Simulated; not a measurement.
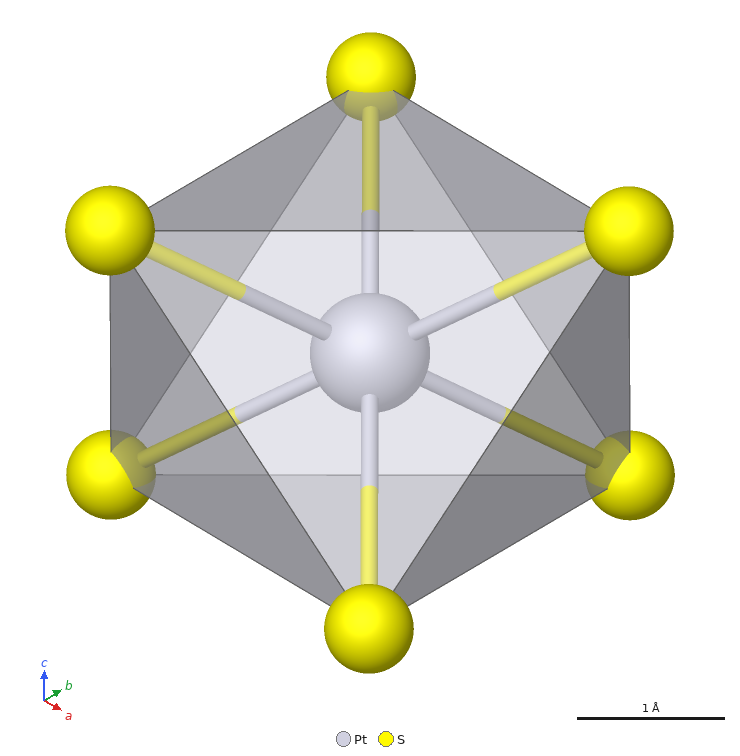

Coordination of Pt in PtS2 (P-3m1). Shape measures S are computed against regular polyhedra or, for capped shapes, the nearer of the equal-edge and equal-bond forms. Origin: a calculation's input that goes back to an entry of the Crystallography Open Database (an earlier step may have relaxed or displaced it).

**Name the coordination polyhedron and say how regular it is.**

PtS6: a slightly distorted octahedron (coordination number 6, S = 0.40; next best trigonal prism, S = 16.5).

**Does the central atom sit at the centroid of its ligands?**

Yes, to within 0.01 Å; the site symmetry is -3m.

**How long are the bonds?**

6 × Pt–S 2.40 Å. The next neighbour, not counted, lies at 3.54 Å.

Cost: the PBE+D3(BJ) single point behind this (18 atoms in its input) needed 14 s (wall time) on 4 threads (processor not recorded). The program was a development build.
